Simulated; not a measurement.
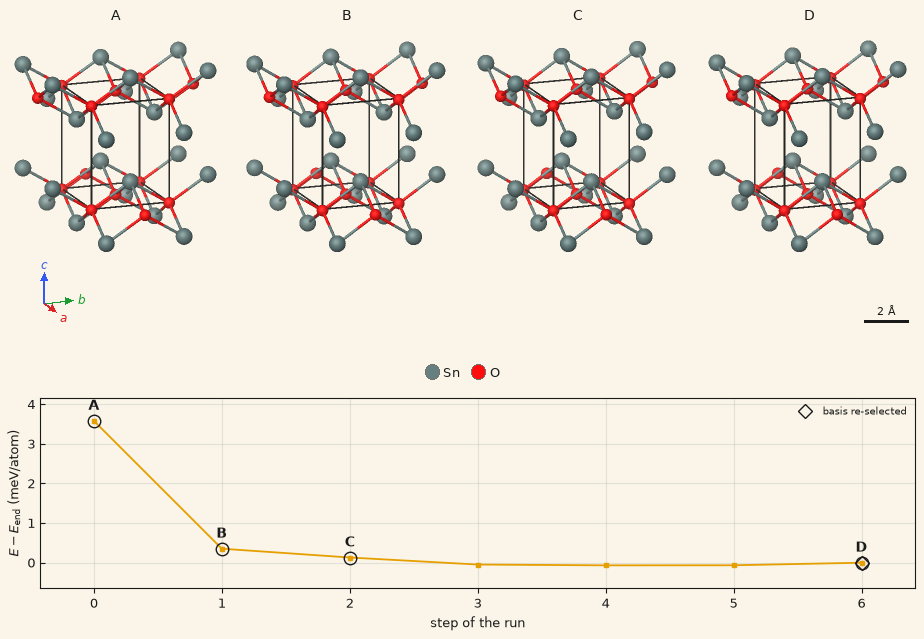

Frames of a relaxation of solid SnO (set up in Pmmn), marked on the history of the run. Style: ball-and-stick. Shown: the cell of the calculation, slightly off an axis.

Case: uniaxial strain along a of +4.0 %; b, c and atoms relaxed.

Theory: DFT r2SCAN, scalar-relativistic, plane waves, PAW.

The input:
```yaml
crystal:
  lattice:
    - [3.9601560097, 0.0, 0.0]
    - [0.0, 3.7697638939, 0.0]
    - [0.0, 0.0, 4.8867650928]
  atoms:
    - { symbol: Sn, position: [0.0, 0.5, 0.2320005268] }
    - { symbol: Sn, position: [0.5, 0.0, 0.7679994732] }
    - { symbol: O, position: [0.5, 0.5, 0.006815302] }
    - { symbol: O, position: [0.0, 0.0, -0.006815302] }
basis:
  ecutwfc: 500
kpoints:
  mp_grid: { grid: [10, 10, 8] }
hamiltonian:
  xc: r2scan
scf:
  occupations: { method: gaussian, width: 0.01 }
output:
  forces: true
  stress: true
  eigenvalues: true
relax:
  adjacent_minimum: "off"
  f_tol: 0.008
  max_steps: 40
  cell: { stress_tol: 0.015, fix: [a, angles] }
```

Run as
```bash
dft run input.yaml --threads 1 --pin off --max-ram 2560MiB --backend cpu --events-out ev --progress --plain --runs-dir out
```

**What happens along the run?**

The largest moves relative to the cell, 0.033 Å, are those of O3 and O4. O3 goes along +c. Largest moves by element: O 0.033 Å, Sn 0.005 Å. Cell: a unchanged at 3.960 Å, b 3.770 → 3.674 Å (−2.5 %), c 4.887 → 4.952 Å (+1.3 %). Volume −1.2 %. Among the contacts that change: Sn1–O4 2.217 → 2.200 Å, Sn1–O3 2.265 → 2.254 Å. Among the angles between lasting bonds that change: Sn2–O3–Sn2 116.5° → 113.3°, O4–Sn1–O4 116.5° → 113.3°. The space group stays Pmmn (No. 59). Over 5 accepted moves (6 points after the start) the energy falls by 3.6 meV per atom. The largest force component goes from 0.11 to 0.00015 eV/Å. Pressure: −2.07 GPa at the start and −0.31 GPa at the end. The SCF was repeated once at an unchanged geometry on a basis and grid sized afresh for the cell, which shifted the energy by 0.1 meV per atom at most. The run took 5.2 min on 1 thread of Arm Neoverse V1, with other jobs on the host, peak memory 0.72 GiB. Energy changes below include the shifts from bases selected anew. From step 0 to 1: O atoms move most (0.03 Å), volume −1.6 %, energy −3.2 meV per atom. From step 1 to 2: volume +0.2 %, energy −0.2 meV per atom. From step 2 to 6: volume +0.2 %, energy −0.1 meV per atom.

| step | E − E(0), meV/atom | largest force component, eV/Å | pressure, GPa | volume, Å³/atom | note |
| --- | --- | --- | --- | --- | --- |
| 0 | 0.00 | 0.1083 | -2.07 | 18.238 |  |
| 1 | -3.23 | 0.0655 | -0.84 | 17.944 |  |
| 2 | -3.45 | 0.1227 | 0.07 | 17.974 |  |
| 3 | -3.63 | 0.0221 | -0.23 | 17.950 |  |
| 4 | -3.65 | 0.0027 | -0.31 | 17.998 |  |
| 5 | -3.65 | 0.0003 | -0.31 | 18.011 |  |
| 6 | -3.58 | 0.0001 | -0.31 | 18.011 | same geometry, new basis |

Limits of the set-up: without a dispersion correction the spacing of layers or molecules that only dispersion holds together is unreliable.
